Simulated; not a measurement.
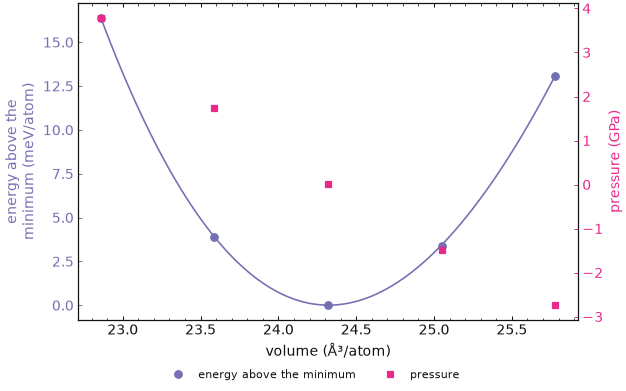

The plot gives the computed energy above the minimum and pressure against volume for SrCd₂P₂, space group P-3m1 (No. 164).

Cell as given: a = 4.379 Å, b = 4.379 Å, c = 7.322 Å, α = 90.00°, β = 90.00°, γ = 120.00°; 5 atoms.

Method: third-order Birch-Murnaghan fit to density functional energies at scaled volumes of the given relaxed cell, shape and atoms relaxed at each volume (as far as symmetry leaves them free); energies count from the fitted minimum; plane waves with PAW datasets, Γ-centred k mesh. Level: PBE, no spin polarisation.

- wave cutoff: 420 eV
- k mesh: 9×9×4
- occupations: Gaussian
- smearing width: 0.02 eV

Question: Give the fitted equation-of-state parameters.

Answer: A third-order Birch–Murnaghan fit gives V0 = 24.32 Å³/atom, B0 = 53.4 GPa and B′ = 4.4.

Question: Read off the course of the pressure.

Answer: It falls from 3.79 GPa at volume 22.860 Å³/atom to −2.74 GPa at 25.778 Å³/atom, and changes sign near 24.32 Å³/atom.

Limits of the calculation: a crossing between the sampled k points may be missed; odd k mesh can miss points on the zone edge.

Wall times with 5 atoms in the input, where recorded: PBE fixed-volume relaxation (4 runs), 35 to 43 s each; PBE cell relaxation, 44 s. They ran on one thread (processor not recorded). Each time covers all that its run computed. The program was a development build.
